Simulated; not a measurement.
System: interstitial (added Cu) in SnO.

Starting cell:
```xyz
4
Lattice="3.8683 0.0000 0.0000 0.0000 3.8683 0.0000 0.0000 0.0000 5.0662" Properties=species:S:1:pos:R:3 pbc="T T T"
Sn    0.0000    1.9342    1.1591
Sn    1.9342    0.0000    3.9071
O     1.9342    1.9342    0.0000
O     0.0000    0.0000    0.0000
```

Calculation: charge states of a point defect in a periodic supercell, each relaxed, energies over the elements' standard states with the Fermi level at the host's valence band top, point-charge and potential alignment terms added, no band filling term, levels over that top; plane waves with PAW datasets; energies extrapolated to zero smearing. Level: PBE, allowed.

- host atoms in supercell: 32
- wave cutoff: 420 eV
- k mesh: 3×3×3
- occupations: Gaussian
- smearing width: 0.02 eV
- k shift: (0, 0, 0) (mesh steps)
- start displacement: 0 Å
- defect kind: interstitial
- added element: Cu
- defect place: (0, 0, 0.5) (fraction of the host cell vector)
- host gap: 0.494 eV
- static dielectric xx yy zz: (22.13, 22.13, 11.77)

What does the calculation give for the formation energy of each charge state against the Fermi level?

Charge +1 is the lowest at every Fermi level in the gap, so no transition level lies inside it. The lowest state is +1 at the valence band top, +1 at mid-gap and +1 at the conduction band bottom, 0.49 eV higher. With the Fermi level at mid-gap the formation energy is 1.2 eV against the elements' standard states.

```
charge  formation energy with the Fermi level at the valence band top (eV)
    +1                                                                0.94
     0                                                                1.95
```

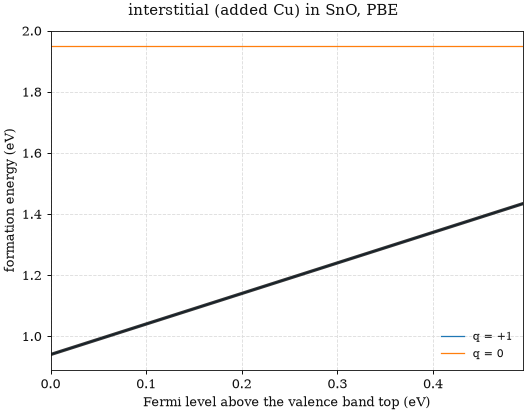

The thick line follows the lowest charge state; the axis spans the host's computed gap.

Caveats: charged cell in a neutralising background; coarse k mesh; narrow smearing for a metal; odd k mesh can miss points on the zone edge; potential alignment in doubt; small supercell; starting moments lost; symmetry that the supercell leaves at the site kept.

Wall-clock times: PBE single point (32 atoms), 25 s on 4 threads of Intel Xeon at 2.5 GHz (Skylake/Cascade Lake); PBE relaxation (2 runs, 33 atoms), 4 to 6.2 min each on 4 threads of Intel Xeon 6975P-C (Granite Rapids). Launch command: `dft run input.yaml --threads 4 --pin off --max-ram 10240MiB --backend cpu --events-out ev --progress --plain --runs-dir out`. Each time covers all that its run computed. The machines were shared, and the program was a development build.
